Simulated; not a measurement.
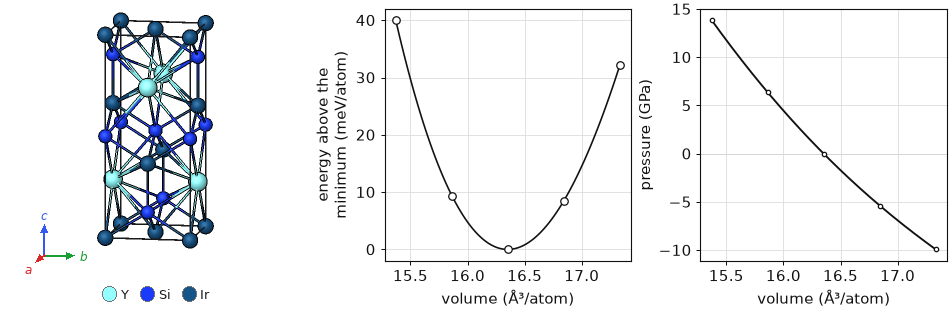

How it was computed, with an electronic-structure code: third-order Birch-Murnaghan fit to density functional energies at scaled volumes of the given relaxed cell, shape and atoms relaxed at each volume (as far as symmetry leaves them free); energies count from the fitted minimum; plane waves with PAW datasets, Γ-centred k mesh. Level: PBEsol, no spin polarisation.

wave cutoff 420 eV; k mesh 10×10×4; occupations Gaussian; smearing width 0.1 eV.

Cell as given: a = 4.091 Å, b = 4.091 Å, c = 9.771 Å, α = 90.00°, β = 90.00°, γ = 90.00°; 10 atoms.

Caption: Energy above the minimum and pressure against volume for YSi₂Ir₂, space group P4/nmm (No. 129). The conventional cell is drawn beside the plot.

A third-order Birch–Murnaghan fit gives V0 = 16.35 Å³/atom, B0 = 195 GPa and B′ = 4.5. The energy above the minimum is 40.0 meV/atom at volume 15.371 Å³/atom and 32.2 meV/atom at 17.334 Å³/atom; the lowest computed point is at volume 16.352 Å³/atom (0.0 meV/atom). The pressure falls from 13.85 GPa at volume 15.371 Å³/atom to −9.93 GPa at 17.334 Å³/atom, and changes sign near 16.35 Å³/atom. The solid is metallic at every point.

Wall times with 10 atoms in the input, where recorded: PBEsol fixed-volume relaxation (4 runs), 1.9 to 2.2 min each; PBEsol cell relaxation, 2.8 min. They ran on 2 threads of Arm Neoverse V1. The times give a sense of scale, and aren't a controlled comparison. The hosts were shared with other jobs. The program was a development build.
